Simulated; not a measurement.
# SiO2 (P6_422): band structure with PBEsol

Aim: the band structure of SiO2 with PBEsol.

All numbers are computed with an electronic-structure code; they aren't measurements. Logs are shortened: lines on timing, memory, paths and dates and some standing lists are left out, and cuts for length are marked.

## Step 1: Starting point

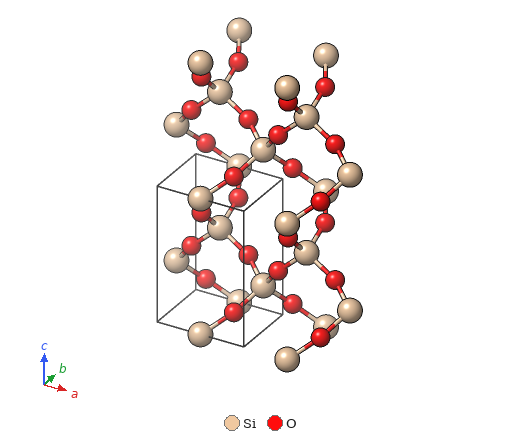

The structure, seen slightly off an axis (silicon light orange, oxygen red).

The cell comes from a database or a generator and needn't be the stable form of this composition.

## Step 2: Band structure, PBEsol

File input.yaml:

```yaml
crystal:
  lattice:
    - [5.0605222284, 0.0, 0.0]
    - [-2.5302611142, 4.3825408062, 0.0]
    - [0.0, 0.0, 5.54135331]
  atoms:
    - { symbol: Si, position: [0.5, 0.0, 0.0] }
    - { symbol: Si, position: [0.5, 0.5, 0.6666666667] }
    - { symbol: Si, position: [0.0, 0.5, 0.3333333333] }
    - { symbol: O, position: [0.20860537, 0.79139463, 0.1666666667] }
    - { symbol: O, position: [0.20860537, 0.41721074, 0.5] }
    - { symbol: O, position: [0.41721074, 0.20860537, 0.8333333333] }
    - { symbol: O, position: [0.79139463, 0.20860537, 0.1666666667] }
    - { symbol: O, position: [0.79139463, 0.58278926, 0.5] }
    - { symbol: O, position: [0.58278926, 0.79139463, 0.8333333333] }
hamiltonian:
  xc: pbesol
  pseudopotentials: { kind: paw }
kpoints:
  mp_grid: { grid: [6, 6, 5] }
  band_path:
    path:
      - [[0.0, 0.0, 0.0], [0.5, 0.0, 0.0], [0.3333333333, 0.3333333333, 0.0], [0.0, 0.0, 0.0], [0.0, 0.0, 0.5], [0.5, 0.0, 0.5], [0.3333333333, 0.3333333333, 0.5], [0.0, 0.0, 0.5]]
      - [[0.5, 0.0, 0.5], [0.5, 0.0, 0.0]]
      - [[0.3333333333, 0.3333333333, 0.0], [0.3333333333, 0.3333333333, 0.5]]
    npoints: 10
scf:
  occupations: { method: fermi_dirac, width: 0.05 }
  n_extra_bands: 22
output:
  forces: true
  stress: true
  eigenvalues: true
  fatbands: true
```

Potentials or basis: built-in PAW.

Command:

```
dft run input.yaml --threads 4 --pin off --max-ram 11264MiB --backend cpu --events-out ev --progress --plain --runs-dir out
```

Output:

```text
Warning: RAYON_NUM_THREADS=4 ignored (pool sized by the plan → 4); use --threads N
scf.n_extra_bands = 22 over 24 filled bands (N_el = 48.0): the run solves 46 bands
Engine: dft, x86_64-unknown-linux-gnu
Pseudopotentials: kind: paw
Pseudopotential: Si, paw, valence charge 4, recommended cutoff 420 eV (normal), Si.paw
Pseudopotential: O, paw, valence charge 6, recommended cutoff 420 eV (normal), O.paw
Functional definition: PBEsol
  exchange = pbesol_x
  correlation = pbesol_c
Crystal: 9 atoms, lattice volume = 122.896 Å³
Basis set: ecut = 420 eV, 2449 PW (Γ), exchange–correlation on 72×72×80 points (8 copies of the dense FFT grid, shifted against one another)
Bands: 46, of which v1, the nominal top of the filled ones, is band 24 counted from 1 (23 counted from 0)
Symmetry: 12 space group operations
Space group: P6422 (ITA 181), of the structure as read, at distance tolerance 5.0e-5 Å
k-points: 21 of 180 (time reversal used)
Non-local potential: Si, projectors of the file, l = 0: 2, l = 1: 2, l = 2: 2
Non-local potential: O, projectors of the file, l = 0: 2, l = 1: 2, l = 2: 1
PAW form: soft (Blöchl's): semilocal exchange-correlation on the pseudo side does not see the compensation charge
PAW frozen core: Si, regenerated for the run's functional, and the local potential with it (the file was generated under x = pbe(κ = 0.804, μ = 0.2195149727645171), c = pbe(β = 0.06672455060314922))
PAW frozen core: O, regenerated for the run's functional, and the local potential with it (the file was generated under x = pbe(κ = 0.804, μ = 0.2195149727645171), c = pbe(β = 0.06672455060314922))
PAW one-centre angular grid: Si, 110 points (default); XC on 64 Gauss nodes
PAW one-centre angular grid: O, 110 points (default); XC on 64 Gauss nodes
Initial density: superposition of atomic densities (neutral atoms: chi_scale 0, normalization atom), corrected by the library's trained network
Initial wavefunctions: pseudopotential atomic-orbital guess
Functional: x = pbesol(κ = 0.804, μ = 0.12345679012345678), c = pbesol(β = 0.046)
SCF iter   1: F=—  HF=-5239.798861 eV  |F-HF|=—  |Δ(HF+E_count)|=         —  Δρ=1.20e-2  dr2=1.34e-1  ethr=1.77e-3  ⟨swp⟩=6.0  Hψ=4960  notcnv=0  defer=204
preconditioner: auto → Resta (q_TF=auto, 2.333 Å⁻¹)  ε∞=2.4  [insulator: Δε(μ)=5.489 eV  Ē_g=19.495 eV  σ=0.050 eV  W_gap=1.00  n_scr=22 (ndim 8)  ℏωp=23.2 eV  f_vac=0.192  D(μ)=0.00/eV (n_scr^D=0)  ε∞_Penn≈2.4]
SCF iter   2: F=—  HF=-5239.761840 eV  |F-HF|=—  |Δ(HF+E_count)|=   3.70e-2  Δρ=1.95e-3  dr2=1.61e-3  ethr=2.79e-4  ⟨swp⟩=2.8  Hψ=1719  notcnv=0  defer=315
SCF iter   3: F=—  HF=-5239.761735 eV  |F-HF|=—  |Δ(HF+E_count)|=   1.05e-4  Δρ=6.81e-4  dr2=2.96e-4  ethr=3.36e-6  ⟨swp⟩=2.0  Hψ=1029  notcnv=0  defer=315
SCF iter   4: F=—  HF=-5239.761900 eV  |F-HF|=—  |Δ(HF+E_count)|=   1.65e-4  Δρ=8.11e-5  dr2=7.23e-6  ethr=6.17e-7  ⟨swp⟩=3.0  Hψ=1147  notcnv=0  defer=315
SCF iter   5: F=—  HF=-5239.761895 eV  |F-HF|=—  |Δ(HF+E_count)|=   4.79e-6  Δρ=1.20e-5  dr2=2.39e-7  ethr=1.51e-8  ⟨swp⟩=2.6  Hψ=1162  notcnv=0  defer=315
SCF iter   6: F=-5239.761896 eV  HF=-5239.761896 eV  |F-HF|=1.67e-8  |Δ(HF+E_count)|=   7.44e-7  Δρ=3.03e-6  dr2=7.99e-9  ethr=2.08e-10  ⟨swp⟩=14.0  Hψ=6291  notcnv=0
SCF 1 converged in 6 iterations: F = -5239.761896 eV  dr2 = 7.99e-9
NSCF: frozen V_eff on 93 k-points
SCF converged after 6 iterations
Free energy (F): -5239.761896 eV
Harris-Foulkes:  -5239.761896 eV  (|F-HF|=1.67e-8)
Internal energy: -5239.761896 eV  (E = F + TS)
E sigma→0 (E₀):  -5239.761896 eV
Fermi energy:    4.670196 eV
--- Per-component energies (eV) ---
  E_band       = -246.980128
  E_kinetic    = 1205.701505
  E_local      = -3175.027273  (includes V_loc(G=0)·N_el)
  E_nonlocal   = 363.783424
  E_hartree    = 1147.636341
  E_xc         = -604.739245
  E_vxc        = -706.073700  (∫ρ·V_xc dr)
  E_paw        = -2418.671733  (= ΣΔE_a)
  E_vpaw       = -230.652565  (= ΣTr[D̂ρ^β])
  E_aug_tail   = 0.015665  (compensation charges beyond the density's cutoff)
  E_ewald      = -1758.766989
  E_core_change = 0.306409  (= ΣΔE_core)
  E_smearing   = -0.000000  (= −TS)
  E_closure    = -0.000000  (closes the sum)
  Σ components = -5239.761896   (vs F -5239.761896, Δ=0.00e0)
--- Forces (eV/Å), atoms counted from 1 ---
  atom   1  Si    -0.00000000    -0.00000000     0.00000000
  atom   2  Si     0.00000000    -0.00000000     0.00000000
  atom   3  Si    -0.00000000     0.00000000     0.00000000
  atom   4  O     -0.14015757     0.08092001     0.00000000
  atom   5  O     -0.00000000    -0.16184003    -0.00000000
  atom   6  O     -0.14015757    -0.08092001     0.00000000
  atom   7  O      0.14015757    -0.08092001    -0.00000000
  atom   8  O      0.00000000     0.16184003     0.00000000
  atom   9  O      0.14015757     0.08092001    -0.00000000
  max |Σ_I F_I| component: 8.33e-17 eV/Å
--- Stress (GPa, compression-positive) ---
        2.489233       0.000000       0.000000
        0.000000       2.489233      -0.000000
       -0.000000      -0.000000       2.369852
  P = ⅓ Tr σ = 2.4494 GPa (24.494 kbar)
--- Band table (eV; the first three rows and the last of 21) ---
  k-point 0: bands = ["-17.5883", "-16.1075", "-16.1075", "-15.4966", "-15.4462", "-15.4462", "-6.8060", "-6.8060", "-3.9720", "-3.7002", "-3.6046", "-3.6046", "-1.1397", "-1.1207", "-1.1207", "-0.8202", "0.0363", "0.0429", "0.0429", "0.7767", "0.7767", "1.3073", "1.3073", "1.5828", "7.4016", "10.6504", "10.6504", "10.8819", "10.8819", "11.8054", "12.7791", "13.8176", "14.8153", "14.8153", "15.2503", "15.2503", "15.4354", "15.5410", "15.5410", "16.6418", "16.6418", "16.9460", "16.9460", "17.3992", "18.5025", "18.5638"]
  k-point 1: bands = ["-17.5153", "-16.5534", "-15.7137", "-15.4915", "-15.4521", "-15.4446", "-7.5297", "-5.9216", "-4.0182", "-3.9124", "-3.8545", "-3.2278", "-1.1920", "-1.0641", "-0.9451", "-0.7074", "-0.1434", "-0.0321", "0.0223", "0.2648", "0.8995", "1.2053", "1.6281", "1.6503", "7.7647", "10.4141", "10.5248", "10.7559", "11.3837", "12.0586", "12.5689", "13.6808", "14.3437", "14.6259", "14.6646", "14.9689", "15.1846", "15.4227", "15.7071", "16.2568", "16.8720", "17.0260", "17.1420", "18.0968", "18.4777", "18.7137"]
  k-point 2: bands = ["-17.3026", "-16.9701", "-15.4786", "-15.4748", "-15.4637", "-15.4448", "-7.9438", "-5.0381", "-4.3130", "-4.0910", "-4.0767", "-2.9420", "-1.0841", "-0.9369", "-0.8004", "-0.4542", "-0.4216", "-0.2115", "-0.2033", "-0.0645", "0.6482", "1.4481", "1.7294", "1.7817", "8.6814", "9.7679", "10.1866", "11.1106", "11.8555", "12.0328", "12.7303", "13.5803", "13.7342", "13.9451", "14.0849", "14.4180", "15.0739", "15.2855", "15.5988", "16.7204", "16.8154", "16.8415", "16.8810", "18.9945", "19.0706", "19.3311"]
  k-point 20: bands = ["-17.0762", "-16.5289", "-16.3226", "-15.5061", "-15.4814", "-15.4699", "-6.4868", "-5.9456", "-5.1049", "-3.6930", "-3.3765", "-3.3752", "-1.5148", "-1.1570", "-1.1167", "-0.3625", "-0.2753", "-0.2324", "0.5231", "0.7313", "0.8019", "0.9998", "1.0473", "1.2732", "10.3028", "10.7897", "11.3396", "11.3866", "11.7612", "11.8665", "12.0207", "12.5426", "12.9218", "13.0068", "13.4285", "13.7762", "14.8250", "15.1740", "17.0036", "17.0236", "17.2236", "17.9959", "18.1083", "18.2247", "18.7677", "19.3545"]
```

Run time: 15 s. Hardware: 4 threads of AMD EPYC 7R43 (Zen 3), shared host; peak memory 0.62 GiB.

What came out:

```
Free energy             : -5239.7619 eV
Pressure                : 2.4 GPa
Largest force           : 0.162 eV/Å
Band gap on the k mesh  : 5.62 eV, indirect (least direct gap 5.82 eV)
Band gap along the path : 5.62 eV, indirect (least direct gap 5.82 eV)
```

Forces in eV/Å, atoms in the order of the input:
```
Si   0.000  0.000  0.000
Si   0.000  0.000  0.000
Si   0.000  0.000  0.000
O   -0.140  0.081  0.000
O    0.000 -0.162  0.000
O   -0.140 -0.081  0.000
O    0.140 -0.081  0.000
O    0.000  0.162  0.000
O    0.140  0.081  0.000
```

Stress tensor (GPa, compression positive):
```
2.49 0.00 0.00
0.00 2.49 0.00
0.00 0.00 2.37
```

Levels at the corners of the path, in eV from the valence-band top:
```tsv
point	band 21	band 22	band 23	band 24	band 25	band 26	band 27	band 28
Γ	-1.01	-0.47	-0.47	-0.20	5.62	8.87	8.87	9.10
M	-1.17	-1.02	-0.36	-0.01	7.67	8.50	9.55	9.58
K	-1.46	-0.50	-0.50	-0.07	8.42	8.42	8.99	9.39
Γ	-1.01	-0.47	-0.47	-0.20	5.62	8.87	8.87	9.10
A	-1.16	-0.30	-0.01	-0.01	7.45	7.45	8.37	9.67
L	-0.94	-0.74	-0.71	-0.35	8.54	9.02	9.21	9.35
H	-0.92	-0.89	-0.68	-0.68	8.51	9.38	9.38	9.60
A	-1.16	-0.30	-0.01	-0.01	7.45	7.45	8.37	9.67
L	-0.94	-0.74	-0.71	-0.35	8.54	9.02	9.21	9.35
M	-1.17	-1.02	-0.36	-0.01	7.67	8.50	9.55	9.58
K	-1.46	-0.50	-0.50	-0.07	8.42	8.42	8.99	9.39
H	-0.92	-0.89	-0.68	-0.68	8.51	9.38	9.38	9.60
```

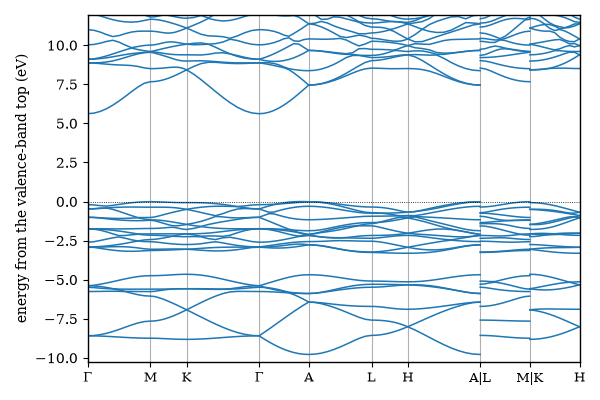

Bands along the path. Deeper bands lie below the picture.

Caveat: the pressure holds a Pulay correction of +0.6 GPa for the finite cutoff; the PAW data sets come from PBE, with cores solved anew for the run's functional, which leaves a small shift of forces and pressure. PBEsol gaps usually lie below the measured ones, often by a third to a half.
